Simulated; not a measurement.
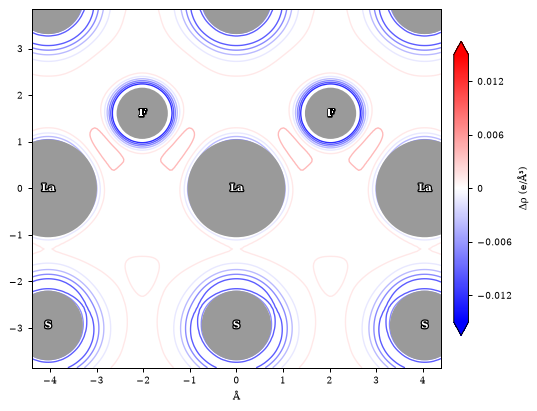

LaSF: difference of two self-consistent densities at the same geometry, ρ(LDA) − ρ(PBE), on the (010) plane of the conventional cell. Grey discs cover the cores, where the PAW densities can't be compared. Cores are masked to 1.0 Å (La), 0.7 Å (S) and 0.6 Å (F).

Space group P4/nmm.

Both runs: unnamed code, scalar-relativistic, plane waves and PAW, same cutoff, k-points and PAW files (made with PBE).

### How does the change of level move the electrons?

Against PBE, and outside the masked cores, the largest gain, 0.005 e/Å³, lies 1.0 Å from a fluorine nucleus and 1.6 Å from a lanthanum one, and the largest loss lies at the edge of the masked core of F. Bader charges are La +2.02, S −1.21 and F −0.81 e with PBE and La +1.98, S −1.17 and F −0.81 e with LDA. At this volume the pressure is 1 GPa with PBE and −6 GPa with LDA. The gap on the mesh is 1.48 eV with PBE and 1.33 eV with LDA.

Of two timed runs behind this (inputs of 6 atoms), the shorter needed 17 s of wall time and the longer 18 s, on 2 threads of Intel Xeon at 2.7 GHz. The hosts were shared with other jobs. The program was a development build.
